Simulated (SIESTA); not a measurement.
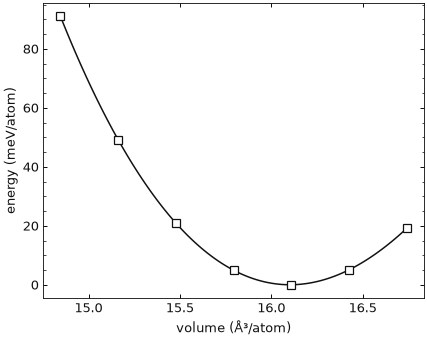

The plot gives the computed energy against volume.

How it was computed, with SIESTA 5.4.2: DFT in numerical atomic orbitals with pseudopotentials, no spin polarisation; energies at scaled volumes of the given cell, shape and fractions fixed, counted from the fit's minimum, third-order Birch-Murnaghan fit. Level: PBE.

### For which of these solids was it computed?
A. TaRu, P4/mmm (No. 123)
B. Mo, Im-3m (No. 229)
C. Ta, Im-3m (No. 229)

A, TaRu: energy from −0.05 meV/atom to 91.05 meV/atom, V0 16.1 Å³/atom, B0 259 GPa. The others give: Mo, energy from 0.17 meV/atom to 59.90 meV/atom, V0 15.95 Å³/atom, B0 265 GPa; Ta, energy from 0.19 meV/atom to 73.78 meV/atom, V0 18.28 Å³/atom, B0 205 GPa.

For Mo, limits of the calculation: mulliken charges of long orbitals.

For Ta, limits of the calculation: mulliken charges of long orbitals; short basis over semicore shells.

For TaRu, limits of the calculation: mulliken charges of long orbitals; short basis over semicore shells; the atomic fractions, and in a volume scan the shape, are frozen while scaling, which makes layered, chain and framework solids too stiff.

Wall times: PBE single point (7 runs), 23 s to 2 min each; PBE equation of state (3 runs), 3 to 23 min each. They ran on one thread of various AMD EPYC, Arm Neoverse and Intel Xeon processors. The times give a sense of scale, and aren't a controlled comparison. The hosts were shared with other jobs, which can slow a run.
